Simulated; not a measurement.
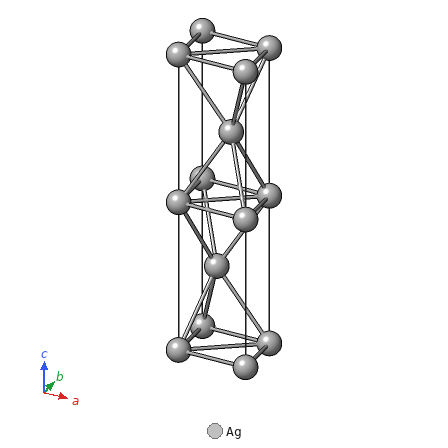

System: Ag, space group P6_3/mmc (No. 194). The picture shows the cell.

Starting cell:
```yaml
crystal:
  lattice:
    - [2.87095, 0.00000, 0.00000]
    - [-1.43548, 2.48632, 0.00000]
    - [0.00000, 0.00000, 9.33806]
  atoms:
    - { symbol: Ag, position: [0.33333, 0.66667, 0.25000] }
    - { symbol: Ag, position: [0.66667, 0.33333, 0.75000] }
    - { symbol: Ag, position: [0.00000, 0.00000, 0.00000] }
    - { symbol: Ag, position: [0.00000, 0.00000, 0.50000] }
```

How it was computed, with an electronic-structure code: one atom of a crystal moved along a line, all else fixed, by plane-wave density functional theory with PAW datasets, free energies less that of the undisturbed cell; scalar-relativistic. Level: PBEsol, no spin polarisation.

- wave cutoff: 420 eV
- k mesh: 18×18×6
- occupations: Gaussian
- smearing width: 0.15 eV
- k shift: (0, 0, 0) (mesh steps)
- start: relaxed
- moved atom: 1
- direction: (0.5774, 0.5774, 0.5774) (Cartesian unit vector)

Predict the energy change and force along the direction (sum over moved atoms) against displacement. The displacement takes the values −0.45, −0.15, 0.00, 0.30 Å.

The energy rises on both sides of the starting structure, which is therefore the lowest of these points. The energy change is 0.3317 eV/cell at displacement −0.45 Å and 0.1505 eV/cell at 0.30 Å; the lowest computed point is at displacement 0.00 Å (0.0000 eV/cell), and no other minimum shows. The force along the direction (sum over moved atoms) falls from 1.66 eV/Å at displacement −0.45 Å to −1.12 eV/Å at 0.30 Å, and changes sign near 0.00 Å.

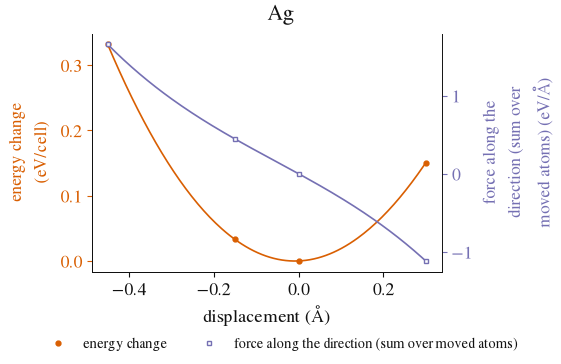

Timing: 4 of the runs behind this (PBEsol single point; inputs of 4 atoms) took 20 s to 3 min of wall time each, on one thread of Intel Xeon Platinum 8175M (Skylake/Cascade Lake). Launch command: `dft run input.yaml --threads 1 --pin off --max-ram 2560MiB --backend cpu --events-out ev --progress --plain --runs-dir out`. The hosts were shared, so the times are rough. The program was a development build.
